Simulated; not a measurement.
# Density-of-states calculation of Ba3MgTa2O9 (part 1 of 2)

Ba3MgTa2O9 (P-3m1, 15 atoms in the cell), computed with DFT with PBE, PAW plane waves, no spin polarisation.

The structure derives from an entry of the Crystallography Open Database. Figures and captions count atoms from 1; the log counts them from 0 in places.

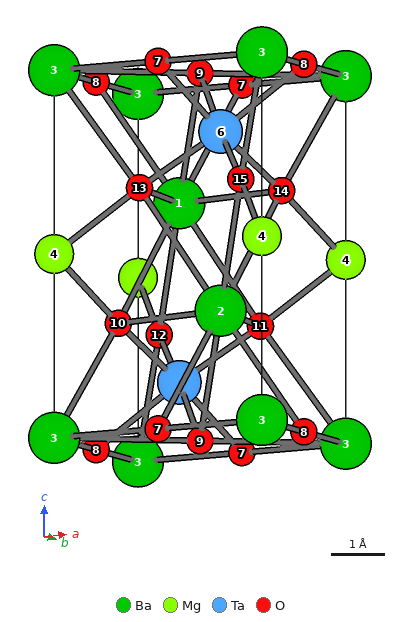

The structure as given in the input (ball-and-stick view of the cell of the calculation, seen at an oblique angle; atoms are numbered from 1 in the order of the input).

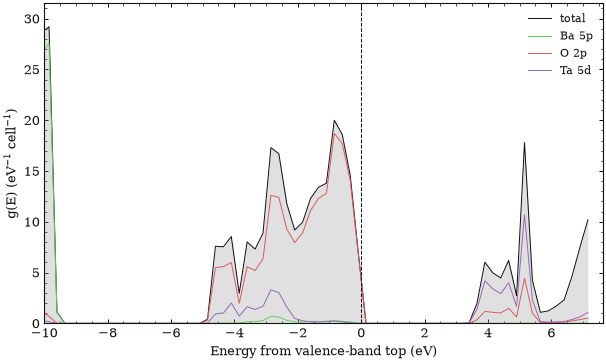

Density of states (projected on Löwdin-orthogonalised atomic shells), with energies from the valence-band top. There is a gap of 3.41 eV on the k-point mesh.

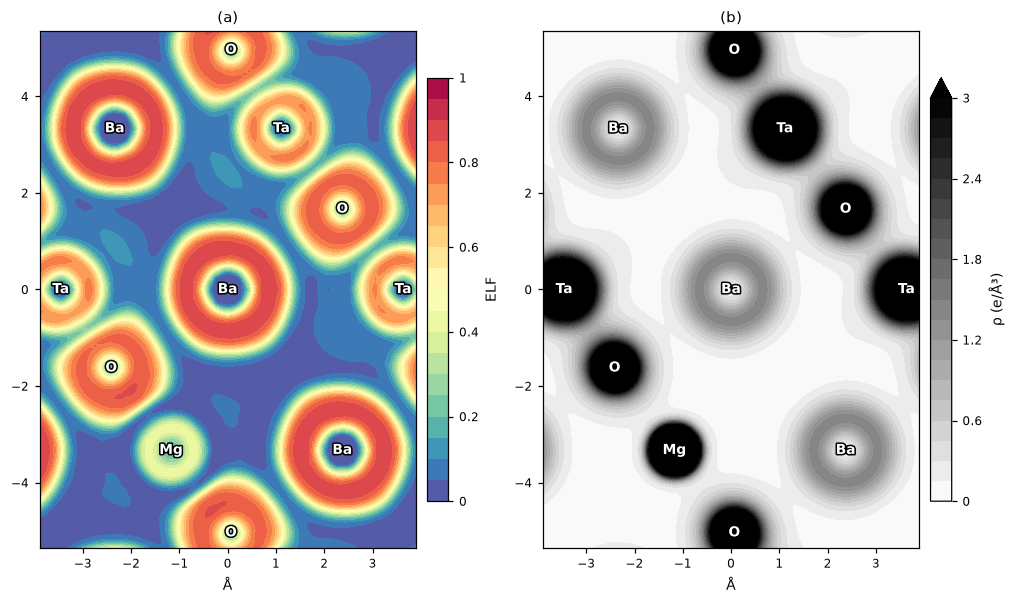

(a) ELF; (b) valence pseudo-density on the (110) plane of the conventional cell. The section cuts through Ba, Mg, Ta and O sites. Ta–O (1.93 Å): the density is about 1 e/Å³ at the midpoint; the ELF peaks at about 0.80 in the valence shell of O, 0.6 Å from its nucleus, and drops to about 0.25 between the two atoms. Mg–O (2.11 Å): ρ is about 0.32 e/Å³ halfway; the ELF is about 0.30 at the midpoint, which marks ionic bonding with no shared pair. Ba–O (2.87 Å): ρ is about 0.18 e/Å³ halfway; the ELF is about 0.10 at the midpoint, as expected for ionic bonding with no shared pair. Ta–O (2.09 Å): ρ is about 0.69 e/Å³ halfway; the ELF peaks at about 0.80 in the valence shell of O, 0.6 Å from its nucleus, and drops to about 0.20 between the two atoms. Away from the nuclei the density in this plane falls to 0.03 e/Å³ at its lowest. The strong features right at Ba and Ta lie inside the PAW spheres (semicore, d or f shells) and say nothing about bonding. Core electrons are frozen (PAW), so the fields are smoothed inside the atomic spheres.

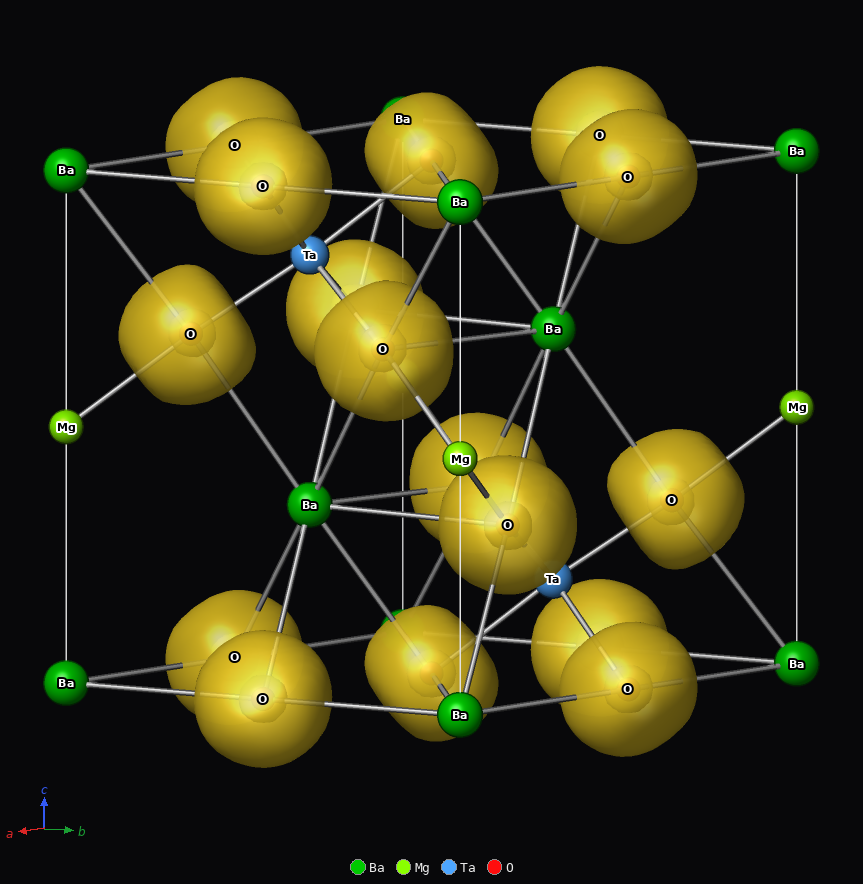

Isosurface of the electron localisation function at 0.65 (yellow), seen at an oblique angle. Only the valence region is drawn (cores and ρ < 0.01 e/Å³ removed). Sticks mark near contacts. The outline is the cell set on symmetry axes. Along the contacts the grid gives the following. Ta–O (1.93 Å): the ELF peaks at about 0.80 in the valence shell of O, 0.6 Å from its nucleus, and drops to about 0.25 between the two atoms. Mg–O (2.11 Å): the ELF is about 0.30 at the midpoint, which marks a contact without a shared pair.

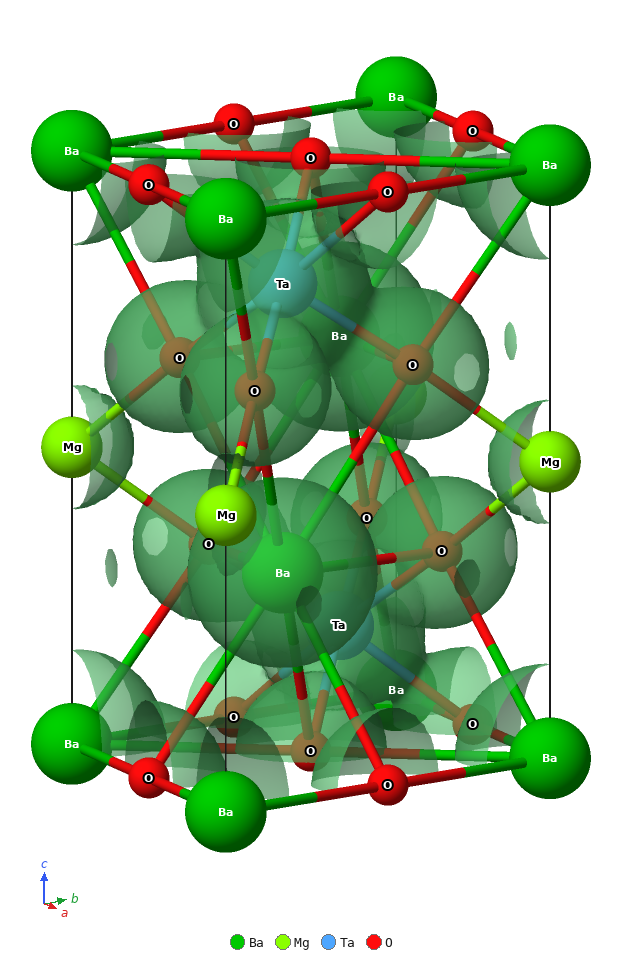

Isosurface of the valence electron density at 0.5 e/Å³ (green), seen slightly off an axis. Sticks mark near contacts. The outline is the cell set on symmetry axes. At this value the density is joined into sheets; it holds about 80 % of the electrons treated as valence (semicore included). It is pinched off along the Mg–O (2.11 Å) and Ba–O (2.87 Å) contacts. On the grid the lowest density along these lines, outside the cores, is 1 e/Å³ (Ta–O, 1.93 Å), 0.26 e/Å³ (Mg–O, 2.11 Å), 0.16 e/Å³ (Ba–O, 2.87 Å) and 0.67 e/Å³ (Ta–O, 2.09 Å).

The input that produced these results follows, with the program's output.

### Input
```yaml
crystal:
  lattice:
    - [5.770431, 0.0, 0.0]
    - [-2.88521, 4.997339, 0.0]
    - [0.0, 0.0, 7.089559]
  atoms:
    - { symbol: Ba, position: [0.33333, 0.66667, 0.665] }
    - { symbol: Ba, position: [0.66667, 0.33333, 0.335] }
    - { symbol: Ba, position: [0.0, 0.0, 0.0] }
    - { symbol: Mg, position: [0.0, 0.0, 0.5] }
    - { symbol: Ta, position: [0.33333, 0.66667, 0.1776] }
    - { symbol: Ta, position: [0.66667, 0.33333, 0.8224] }
    - { symbol: O, position: [0.5, 0.0, 0.0] }
    - { symbol: O, position: [0.0, 0.5, 0.0] }
    - { symbol: O, position: [0.5, 0.5, 0.0] }
    - { symbol: O, position: [0.17082, 0.34164, 0.32515] }
    - { symbol: O, position: [0.65836, 0.82918, 0.32515] }
    - { symbol: O, position: [0.17082, 0.82918, 0.32515] }
    - { symbol: O, position: [0.34164, 0.17082, 0.67485] }
    - { symbol: O, position: [0.82918, 0.65836, 0.67485] }
    - { symbol: O, position: [0.82918, 0.17082, 0.67485] }
  symmetry: { tolerance: 0.0003 }
kpoints:
  mp_grid: { grid: [5, 5, 4], shift: [0, 0, 0] }
magnetization:
  spin_polarized: false
scf:
  occupations: { method: fermi_dirac }
  lower_state_search: "off"
  max_iter: 200
hamiltonian:
  pseudopotentials: { kind: paw }
  xc: pbe
basis:
  ecutwfc: 420
  fft_grid_basis: typed
output:
  forces: true
  stress: true
  eigenvalues: true
  populations: true
  elf: true
  write_potential: true
  volumetric_format: npy
  dos:
    e_range: [-12, 8]
    de: 0.05
    projected: { site_lists: { Ba: [Ba], Mg: [Mg], O: [O], Ta: [Ta] } }
  write_density: true
checkpoint:
  read: saved_state
```

Launched with:
```bash
dft run input.yaml --threads 1 --pin off --max-ram 2560MiB --backend cpu --events-out ev --progress --plain --runs-dir out
```

Run time: the run behind this (15 atoms in its input) took 23 s on one thread of Arm Neoverse V2. The host was shared, and the program was a development build.
